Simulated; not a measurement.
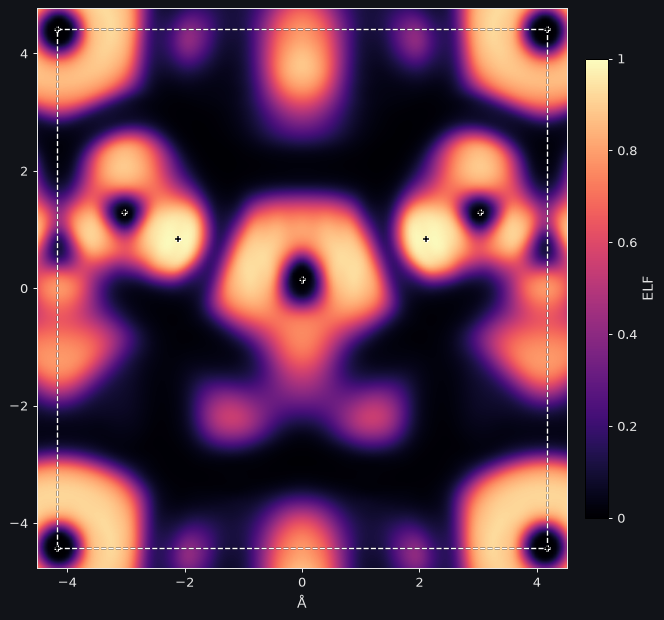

The electron localisation function on a plane through atoms (crosses mark nuclei in the plane).

The calculation used DFT LDA, scalar-relativistic, plane waves, PAW.

Candidates:
A. Mg₅Pd₂, a = 8.50 Å, b = 8.50 Å, c = 8.05 Å, α = 90.00°, β = 90.00°, γ = 120.00°. Space group P6₃/mmc.
B. H₄CSN₂, a = 7.11 Å, b = 8.34 Å, c = 5.27 Å, α = 90.00°, β = 90.00°, γ = 90.00°. Space group Pnma.

Question: Which system is this?

Answer: Candidate B: H₄CSN₂ on the (101) plane of the conventional cell, which holds H, S and N. N–H (1.04 Å): the ELF climbs to about 1 towards the hydrogen, as it does in any bond to H: a covalent bond by its length.

Of two timed runs behind this, the shorter took 2 min of wall time and the longer 2.2 min, on 8 threads of Arm Neoverse V2 or Intel Xeon Platinum 8488C (Sapphire Rapids). Shared hosts; development build.
